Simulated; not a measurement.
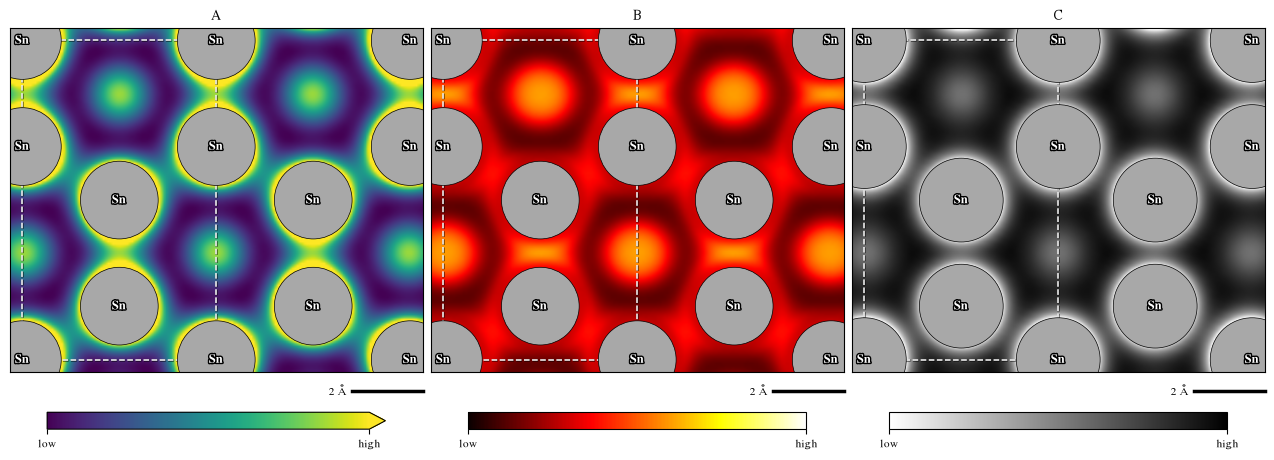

CoSn$_{2}$: 3 fields on the (11̄0) plane of the conventional cell, with unlabelled colour scales. Grey discs cover the atomic cores.

Space group I4/mcm; computed pressure about −8 GPa in this cell; computed without spin polarisation.

Level of theory: DFT LDA, scalar-relativistic, plane waves, PAW.

Q: Match the panels to the quantities (electron localisation function, electrostatic potential energy of an electron and valence pseudo-density).

A: Panel A: valence pseudo-density. Panel B: electron localisation function. Panel C: electrostatic potential energy of an electron (low next to the atoms, rising into the space between them). From the grid: Sn–Sn (3.00 Å): ρ at the midpoint is about 0.28 e/Å³; the ELF peaks at about 0.60 between the atoms. Sn–Sn (3.13 Å): the density is about 0.21 e/Å³ at the midpoint; the ELF is about 0.40 at the midpoint: no shared electron pair shows on this line.

The LDA single point behind this (6 atoms in its input) needed 68 s of wall time on one thread of Intel Xeon 6975P-C (Granite Rapids), with a peak memory of 0.84 GiB. The host was shared with other jobs. The program was a development build.
